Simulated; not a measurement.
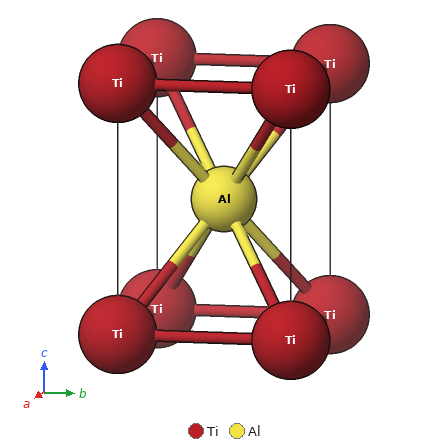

System: TiAl, space group P4/mmm (No. 123). The picture shows the conventional cell.

The given structure:
```
Ti Al
1.0
     2.83730    0.00000    0.00000
     0.00000    2.83730    0.00000
     0.00000    0.00000    4.05910
Ti Al
1 1
Direct
  0.00000 0.00000 0.00000
  0.50000 0.50000 0.50000
```

How it was computed, with an electronic-structure code: periodic Kohn-Sham DFT of a crystal at fixed atoms, scaled to the stated factor times the given cell; pressure positive in compression, energy less spherical unpolarised free atoms. Level: PBE.

- method: all-electron LAPW
- relativity: scalar
- k mesh: 12×12×8
- occupations: Fermi–Dirac
- smearing width: 0.05 eV
- basis error target: 1 (meV/atom)
- nucleus: Gaussian

V(given) is 16.34 Å³/atom.

Describe the result: the energy less free atoms and pressure against V/V(given). The V/V(given) takes the values 0.941, 0.980, 1.000, 1.020, 1.060.

A third-order Birch–Murnaghan fit gives V0 = 16.23 Å³/atom, B0 = 113 GPa and B′ = 4.2. The energy less free atoms is −5.6187 eV/atom at V/V(given) 0.941 and −5.6131 eV/atom at 1.060; the lowest computed point is at V/V(given) 1.000 (−5.6361 eV/atom), and no other minimum shows. The pressure falls from 6.9 GPa at V/V(given) 0.941 to −6.5 GPa at 1.060, and changes sign near 0.993.

```tsv
V/V(given)	energy less free atoms (eV/atom)	pressure (GPa)
0.941	-5.6187	6.9
0.980	-5.6354	1.6
1.000	-5.6361	-0.8
1.020	-5.6324	-2.9
1.060	-5.6131	-6.5
```

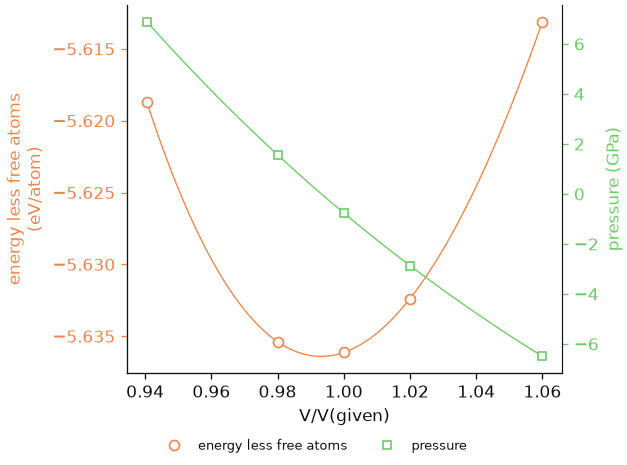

Keep in mind: shape and atomic fractions are frozen while scaling, which makes layered, chain and framework solids too stiff.

Time and hardware: 5 timed runs behind this (inputs of 2 atoms) took 13 to 16 s of wall time each (median 13 s), on one thread (processor not recorded). The program was a development build.
